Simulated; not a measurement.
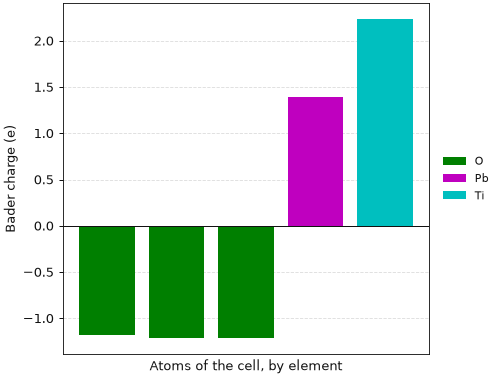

Bader charges of the atoms (positive: electrons lost).

Structure: TiPbO3, space group P4mm, 5 atoms in the cell, a database entry, rescaled.

Level of theory: DFT with PBE, PAW plane waves, no spin polarisation, 7×7×6 k mesh, 420 eV cutoff, Methfessel-Paxton smearing of 0.097 eV.

> What are the charges by element?

The Bader charges are Ti +2.23 e, Pb +1.39 e and O −1.21 e. Summed over the cell, Ti gives up most (2.2 e) and O takes most (3.6 e).

The atoms aren't at rest in this cell (largest force 0.3 eV/Å), so the relaxed material can differ. Spin-orbit coupling is left out, which matters for Pb.

Time and hardware: the run behind this (5 atoms in its input) took 35 s of wall time on one thread (processor not recorded). The program was a development build.
